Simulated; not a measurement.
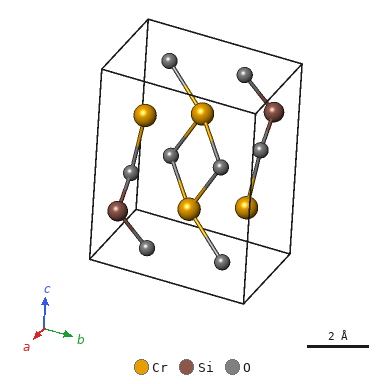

Shown here is a ball-and-stick view of the crystal, taken slightly off an axis. The wireframe shows the cell (the run's own, in a reduced setting).

```
CELL_PARAMETERS angstrom
-2.85118 0.00000 -4.79681
-2.85118 0.00000 4.79681
2.85118 5.58486 0.00000
ATOMIC_POSITIONS crystal
Cr 0.51840 0.48160 0.25000
Cr 0.23160 0.76840 0.25000
Cr 0.48160 0.51840 0.75000
Cr 0.76840 0.23160 0.75000
Si 0.87500 0.12500 0.25000
Si 0.12500 0.87500 0.75000
O 0.85990 0.32290 0.09760
O 0.67710 0.14010 0.40240
O 0.22530 0.26230 0.40240
O 0.73770 0.77470 0.09760
O 0.14010 0.67710 0.90240
O 0.32290 0.85990 0.59760
O 0.77470 0.73770 0.59760
O 0.26230 0.22530 0.90240
```

Theory: DFT, PAW plane waves, PBE. Numerical settings: a basis cut at 420 eV, k-points about 0.35 Å⁻¹ apart, Fermi-Dirac smearing of 0.1 eV, collinear spins.

> Which magnetic order comes out?

In the lowest state found: antiferromagnetic (within this cell). Site moments: 2 Cr +2.8 μB and 2 Cr −2.8 μB. The net spin moment of the whole cell is 0.0 μB.

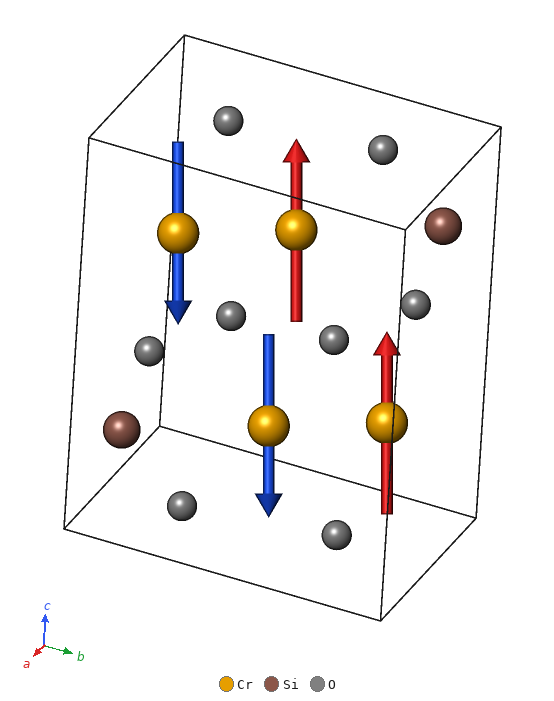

Arrows are the site magnetic moments above 0.25 μB (those induced on non-metal atoms are left out); longer means larger, and red and blue are up and down (without spin-orbit coupling the axis itself is arbitrary).

The structure is a structure as deposited in the Crystallography Open Database; no relaxation was done. A calculation with the program used it as input.

The run behind this (14 atoms in its input) took 2.8 min (wall time) on 2 threads (processor not recorded). The program was a development build.
